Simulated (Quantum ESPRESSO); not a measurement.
**Energy of ZrSeS along an even scaling of the cell**

System: ZrSeS (3 atoms in the cell).
Method: Kohn-Sham DFT of a periodic cell, PBE, SSSP 1.3 efficiency PBE, no spin polarisation (Quantum ESPRESSO 7.5).

The 7 runs differ only in the geometry, by an even scaling of the cell at fixed fractional positions. The structure derives from a Materials Project entry.

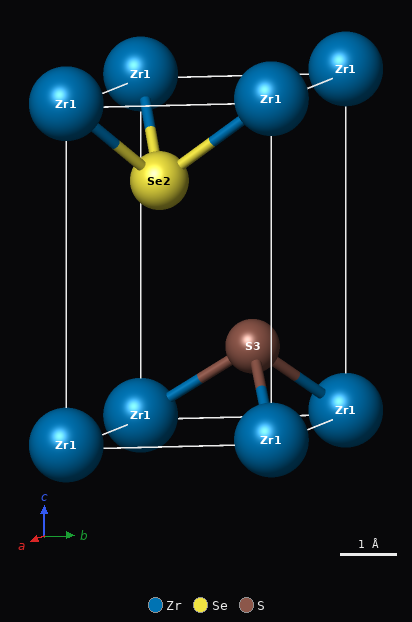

Figure 1. The structure of run 4 (ball-and-stick view of the cell of the calculation, seen slightly off an axis; atoms are numbered from 1 in the order of the input).

### Input of run 4
```
&CONTROL
  calculation = 'scf'
  prefix = 'pwscf'
  outdir = './tmp'
  pseudo_dir = './pseudo'
  tprnfor = .true.
  tstress = .true.
  disk_io = 'nowf'
/
&SYSTEM
  ibrav = 0
  nat = 3
  ntyp = 3
  ecutwfc = 55
  ecutrho = 440
  nbnd = 19
  occupations = 'smearing'
  smearing = 'fd'
  degauss = 0.00367493
/
&ELECTRONS
  conv_thr = 6d-10
  electron_maxstep = 120
  mixing_beta = 0.5
/
ATOMIC_SPECIES
Zr    91.2240 Zr_pbe_v1.uspp.F.UPF
Se    78.9710 Se_pbe_v1.uspp.F.UPF
S     32.0600 s_pbe_v1.4.uspp.F.UPF
CELL_PARAMETERS angstrom
   3.7500238339    0.0000000000    0.0000000000
  -1.8750119169    3.2476159049    0.0000000000
   0.0000000000    0.0000000000    6.2348208942
ATOMIC_POSITIONS crystal
Zr     0.0000000000    0.0000000000    0.0125095500
Se     0.6666666667    0.3333333333    0.7533784300
S      0.3333333333    0.6666666667    0.2341120300
K_POINTS automatic
8 8 5 0 0 0
```

Command:
```bash
OMP_NUM_THREADS=1 pw.x -in pw.in > pw.out
```

Lattice vectors (Å) and fractional positions of run 4:
```
   3.750024    0.000000    0.000000
  -1.875012    3.247616    0.000000
   0.000000    0.000000    6.234821
Zr  0.000000  0.000000  0.012510
Se  0.666667  0.333333  0.753378
S   0.333333  0.666667  0.234112
```

Run 2 differs from it as follows:
```diff
-   3.7500238339    0.0000000000    0.0000000000
-  -1.8750119169    3.2476159049    0.0000000000
-   0.0000000000    0.0000000000    6.2348208942
+   3.6993416233    0.0000000000    0.0000000000
+  -1.8496708116    3.2037238230    0.0000000000
+   0.0000000000    0.0000000000    6.1505562282
```

### Results, with one run withheld

| run | volume per atom (Å³) | free energy per atom, from the lowest run given (meV) | pressure (GPa) | gap on the mesh (eV) |
| --- | --- | --- | --- | --- |
| 1 | 23.792 | 30.23 | 6.19 | 0.63 |
| 2 | 24.298 | ? | ? | ? |
| 3 | 24.804 | 4.15 | 2.18 | 0.68 |
| 4 | 25.311 | 0.00 | 0.46 | 0.71 |
| 5 | 25.817 | 1.02 | −1.10 | 0.73 |
| 6 | 26.323 | 6.72 | −2.50 | 0.75 |
| 7 | 26.829 | 16.64 | −3.77 | 0.77 |

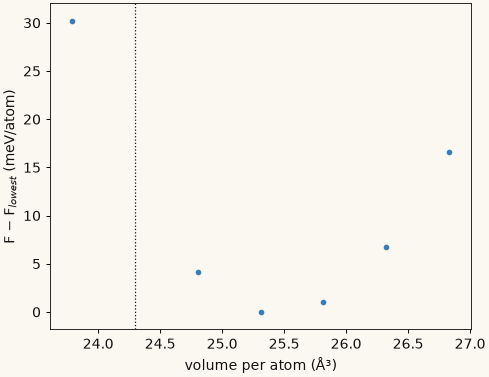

Figure 2. Free energy per atom of the runs given; the dotted line marks run 2.

Fit the runs given and predict run 2.

A cubic polynomial in V^(−2/3) (the Birch–Murnaghan form), fitted to the 6 runs given, misses them by under 0.01 meV per atom. With x = V^(−2/3) − 0.11559 Å⁻², it reads F = −0.21358 + 72.832 x + 1.0692e+06 x² + 3.8473e+05 x³ (meV per atom). At run 2 it gives 14.02 meV per atom, and the run itself gives 14.02. The slope of the fit gives a pressure −dF/dV of 4.09 GPa there, and the run prints 4.08 GPa. The fit has its minimum at 25.457 Å³ per atom, where V d²F/dV² gives 79.9 GPa. Cell shape and fractional positions are held, so this is the stiffness under even scaling; the relaxed bulk modulus wasn't computed and can be far lower in a crystal of layers, chains or molecules like this one. The gap on the mesh goes, without turning, from 0.63 eV in run 1 to 0.77 eV in run 7; run 2 has 0.66 eV. These are gaps of this functional on this mesh, which can miss the band edges; they aren't the measured gap.

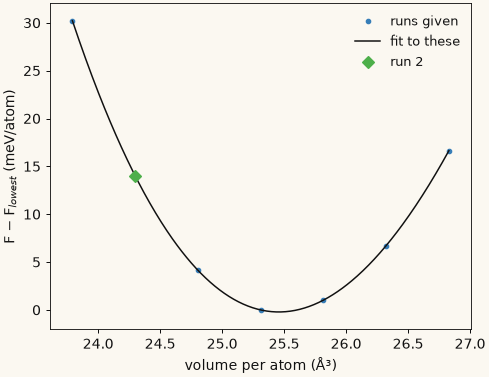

Figure 3. The fit and the withheld run.

### Some lines of the output (run 2)
```
[...]
     total energy              =    -167.15909395 Ry
     total energy              =    -167.16919762 Ry
     total energy              =    -167.17202385 Ry
     total energy              =    -167.17213193 Ry
     total energy              =    -167.17218955 Ry
     total energy              =    -167.17220200 Ry
     total energy              =    -167.17220259 Ry
     total energy              =    -167.17220261 Ry
     total energy              =    -167.17220262 Ry
     the Fermi energy is     7.5142 ev
!    total energy              =    -167.17220262 Ry
     The total energy is F=E-TS. E is the sum of the following terms:
     Computing stress (Cartesian axis) and pressure
          total   stress  (Ry/bohr**3)                   (kbar)     P=       40.83
```

Notes on the run: negative rho.

Run times: 7 timed runs behind this (PBE single point; inputs of 3 atoms) took 83 to 89 s of wall time each (median 85 s), on one thread of Arm Neoverse V1. The hosts were shared with other jobs.
